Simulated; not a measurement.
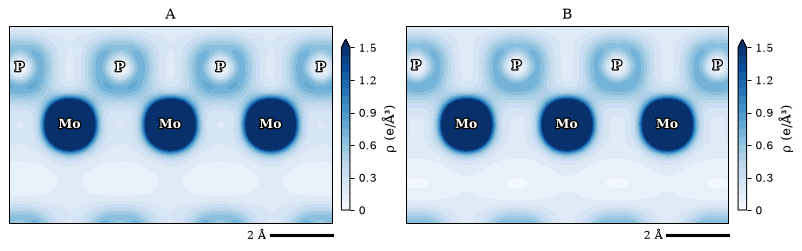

MoP. The valence charge density (pseudo) of two cells that differ in size and shape, on the (110) plane of each (indices in the axes of the calculation cell), at one length scale and on one colour scale: B has 15.7 Å³ an atom and A 14.8.

Method: DFT r2SCAN, scalar-relativistic, plane waves, PAW.

**What changes from the larger cell to the smaller?**

From the larger cell to the smaller, the shortest Mo–P contact goes from 2.52 to 2.48 Å, and the density at its midpoint from 0.49 to 0.52 e/Å³; the pressure goes from −16 to −7 GPa.

Cost: of two timed runs behind this (r2SCAN single point), the shorter took 40 s of wall time and the longer 46 s, on one thread of Intel Xeon Platinum 8259CL (Skylake/Cascade Lake). Shared hosts; development build.
